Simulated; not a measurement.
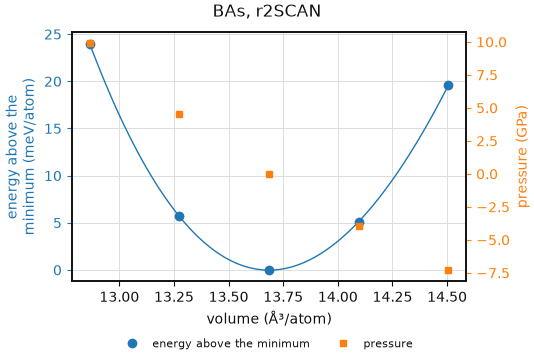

Method: third-order Birch-Murnaghan fit to density functional energies at scaled volumes of the given relaxed cell, shape and atoms relaxed at each volume; energies count from the fitted minimum; plane waves with PAW datasets, Γ-centred k mesh. Level: r2SCAN, no spin polarisation.

```json
{"setting": "wave cutoff", "value": "500 eV"}
{"setting": "k mesh", "value": "10×10×10"}
{"setting": "occupations", "value": "Gaussian"}
{"setting": "smearing width", "value": "0.02 eV"}
```

Cell as given: a = 3.383 Å, b = 3.383 Å, c = 3.383 Å, α = 60.00°, β = 60.00°, γ = 60.00°; 2 atoms.

Caption: Energy above the minimum and pressure against volume for BAs, space group F-43m (No. 216).

A third-order Birch–Murnaghan fit gives V0 = 13.68 Å³/atom, B0 = 141 GPa and B′ = 4.1. The energy above the minimum is 24.0 meV/atom at volume 12.864 Å³/atom and 19.6 meV/atom at 14.506 Å³/atom; the lowest computed point is at volume 13.685 Å³/atom (0.0 meV/atom), and no other minimum shows among the points. The pressure falls from 9.88 GPa at volume 12.864 Å³/atom to −7.29 GPa at 14.506 Å³/atom, and changes sign near 13.69 Å³/atom.

Wall time of the runs with 2 atoms in the input, where recorded: r2SCAN single point (4 runs), 3.6 to 4.6 s each on one thread of Arm Neoverse V1; r2SCAN cell relaxation, 7.4 s on 2 threads of Intel Xeon 6975P-C (Granite Rapids). The times give a sense of scale, and aren't a controlled comparison. The hosts were shared, so the times are rough. The program was a development build.
